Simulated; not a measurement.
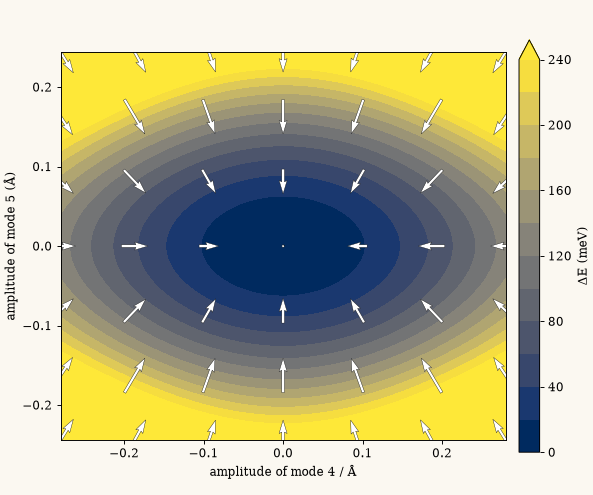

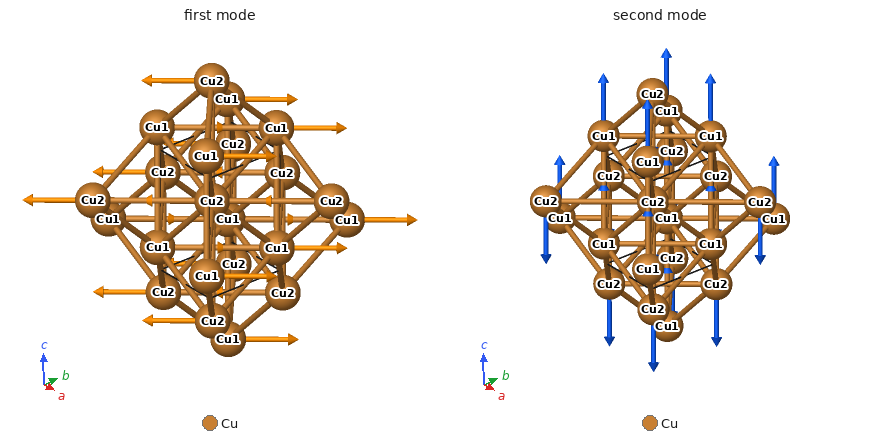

Energy landscape of Cu (Cmcm, No. 63; 2 atoms in the cell). 
- The energy is mapped over two normal modes frozen in (zone-centre modes of the 2-atom cell of this scan).
- The first coordinate is: amplitude of mode 4 (91 cm⁻¹), largest displacement; the second: amplitude of mode 5 (147 cm⁻¹), largest displacement.
- Nothing is relaxed (the cell and all other modes fixed).
- The scan uses a 7 × 7 grid; 16 points were computed and 33 follow by symmetry.
- Points are written as (first, second).
- All energies are given in meV per cell relative to the lowest grid point.
- Theory: DFT PBE, scalar-relativistic, plane waves, PAW. Settings: cutoff 520 eV, k-mesh 18×18×18, gaussian smearing 0.15 eV, no spin polarisation.

The picture shows filled contours, arrows along the force (downhill), their lengths compressed, one colour for all values above the top of the scale. Between grid points the surface is interpolated. The second picture is the structure at the lowest point

### Summarise what can be read from the map.

The lowest grid point is at (0.000 Å, 0.000 Å). It is the only kind of minimum in the scanned range. The highest grid point, (−0.280 Å, −0.244 Å), lies 489 meV above the lowest.

Grid values (meV):

| second ↓, first → | −0.280 | −0.187 | −0.093 | 0.000 | 0.093 | 0.187 | 0.280 |
| --- | --- | --- | --- | --- | --- | --- | --- |
| 0.244 | 489 | 381 | 308 | 282 | 308 | 381 | 489 |
| 0.163 | 296 | 210 | 152 | 131 | 152 | 210 | 296 |
| 0.081 | 171 | 100 | 51 | 33 | 51 | 100 | 171 |
| 0.000 | 129 | 62 | 16 | 0 | 16 | 62 | 129 |
| −0.081 | 171 | 100 | 51 | 33 | 51 | 100 | 171 |
| −0.163 | 296 | 210 | 152 | 131 | 152 | 210 | 296 |
| −0.244 | 489 | 381 | 308 | 282 | 308 | 381 | 489 |

Each point was launched as `dft run input.yaml --threads 2 --pin off --max-ram 4096MiB --backend cpu --events-out ev --progress --plain --runs-dir out`. The whole map (16 points run) took 23 min on 2 threads of Arm Neoverse N1 (shared host).

PAW datasets: the set soft_1.
